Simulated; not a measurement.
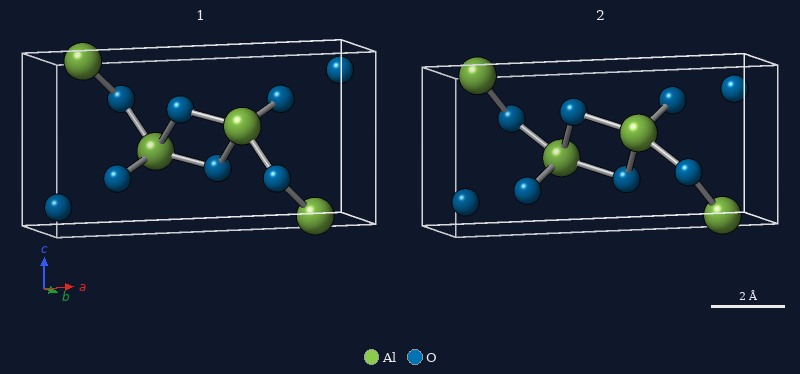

Two geometries of solid AlO2 (set up in Pnma) (coarse preliminary run), drawn at one scale. One is the start of a relaxation, the other its converged end. The picture is a ball-and-stick view of the cell of the calculation, seen from a free direction.

These are results of DFT PBE, scalar-relativistic, plane waves, PAW, not measurements. Set-up: plane-wave cutoff 420 eV; k-point mesh 2 × 8 × 4; occupations gaussian; smearing width 0.1 eV; collinear spin; cell and atoms relaxed; force threshold 0.05 eV/Å; at most 80 steps.

> Which one is relaxed?

Structure 1 is the relaxed one. The largest moves relative to the cell, 0.39 Å, are those of O atoms. Largest moves by element: O 0.39 Å, Al 0.16 Å. The volume changes by +10.8 %, with a 9.440 → 9.354 Å (−0.9 %), b 2.840 → 2.919 Å (+2.8 %), c 4.420 → 4.810 Å (+8.8 %). Near-neighbour distances that change, for instance: Al–O 1.980 → 2.134 Å, Al–O 2.019 → 1.896 Å, Al–O 1.863 → 1.810 Å, Al–O 1.839 → 1.824 Å. Bond angles that change, for instance: O–Al–O 160.9° → 140.5°, O–Al–O 77.0° → 64.7°, Al–O–Al 103.0° → 115.3°. The space group stays Pnma (No. 62). The energy falls by 0.801 eV per cell of the calculation in 9 accepted moves (12 points after the start). The largest force component goes from 1 to 0.045 eV/Å. Pressure: −0.04 GPa at the start and 0.18 GPa at the end. The line search rejected the trial step at point 9 of the run, counted from 0. At 2 points the geometry stayed and the basis and grid were re-selected for the new cell (energy shift of 0.111 eV per cell of the calculation at most each time).

Time and hardware: a run of the PBE cell relaxation behind this (12 atoms in its input) took 1.8 min of wall time on 4 threads of Intel Xeon Platinum 8259CL (Skylake/Cascade Lake), with a peak memory of 0.68 GiB. Launch command: `dft run input.yaml --threads 4 --pin off --max-ram 12288MiB --backend cpu --events-out ev --progress --plain --runs-dir out`. The host was shared, so the time is rough. The program was a development build.
